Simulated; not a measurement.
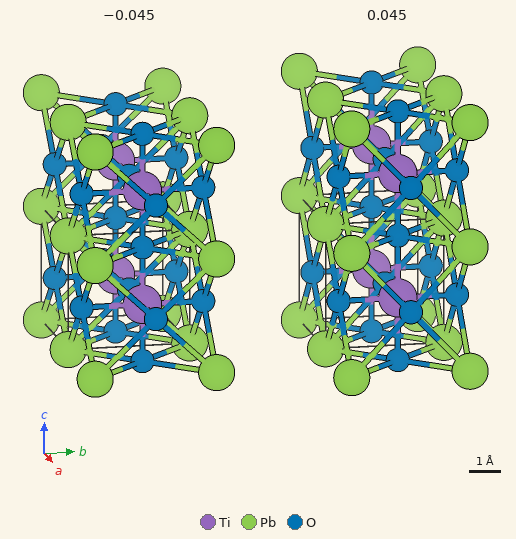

A crystal of TiPbO3 (set up in Pm-3m), under uniaxial strain along c (a, b relaxed, atoms fixed by symmetry), with energies (extrapolated to zero smearing) counted from the relaxed crystal, which is the row at zero. The picture shows the first and the last member. Style: ball-and-stick. Shown: the cell of the calculation, repeated 2 × 1 × 2 with one cell outlined, slightly off an axis.

Computed with an electronic-structure code: DFT PBE, scalar-relativistic, plane waves, PAW. Settings: plane-wave cutoff 420 eV; k-point mesh 8 × 8 × 8; occupations gaussian; smearing width 0.02 eV; no spin polarisation; force threshold 0.008 eV/Å.

```json
{"strain": "−0.045", "energy (meV/atom)": "20.12", "a (Å)": "4.023", "c (Å)": "3.788", "band gap (eV)": "1.39"}
{"strain": "−0.03", "energy (meV/atom)": "?", "a (Å)": "?", "c (Å)": "?", "band gap (eV)": "?"}
{"strain": "−0.015", "energy (meV/atom)": "1.94", "a (Å)": "3.984", "c (Å)": "3.907", "band gap (eV)": "1.56"}
{"strain": "0.0", "energy (meV/atom)": "0.00", "a (Å)": "3.967", "c (Å)": "3.967", "band gap (eV)": "1.66"}
{"strain": "0.015", "energy (meV/atom)": "1.74", "a (Å)": "3.949", "c (Å)": "4.026", "band gap (eV)": "1.62"}
{"strain": "0.03", "energy (meV/atom)": "6.58", "a (Å)": "3.933", "c (Å)": "4.086", "band gap (eV)": "1.58"}
{"strain": "0.045", "energy (meV/atom)": "14.07", "a (Å)": "3.918", "c (Å)": "4.145", "band gap (eV)": "1.54"}
```

Question: Estimate the missing row from the others, and compare with the calculation.

Answer: A parabola through three neighbouring rows (−0.045, −0.015, 0.0) gives, with Lagrange weights, (0.3333)(20.12) + (1.0000)(1.94) + (−0.3333)(0.00) = 8.65 meV/atom. The calculation gives 8.36 meV/atom (a = 4.004 Å, c = 3.848 Å). The estimate is 0.29 meV/atom too high. For the gap a parabola through the rows −0.045, −0.015, 0.0 gives 1.47 eV, and the calculation 1.48 eV (semilocal gaps, lower than measured ones as a rule). From the first member to the last: O–Ti 1.894 → 2.073 Å, O–Pb 2.763 → 2.852 Å, O–Pb 2.845 → 2.771 Å.

The whole series:

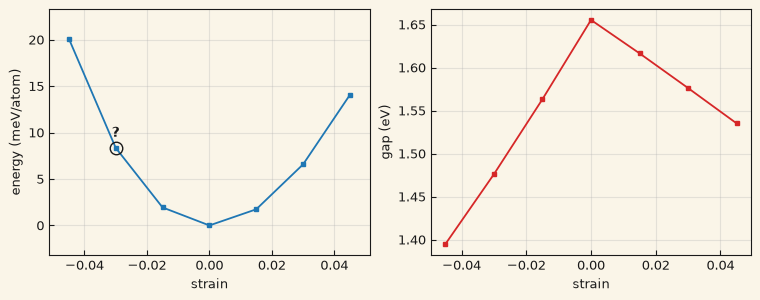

Wall-clock times with 5 atoms in the input, where recorded: PBE single point, 1.7 s; PBE cell relaxation (6 runs), 15 to 24 s each. They ran on one thread of Intel Xeon 6975P-C (Granite Rapids). Launch command: `dft run input.yaml --threads 1 --pin off --max-ram 2560MiB --backend cpu --events-out ev --progress --plain --runs-dir out`. Each time covers all that its run computed. The hosts were shared, so the times are rough. The program was a development build.
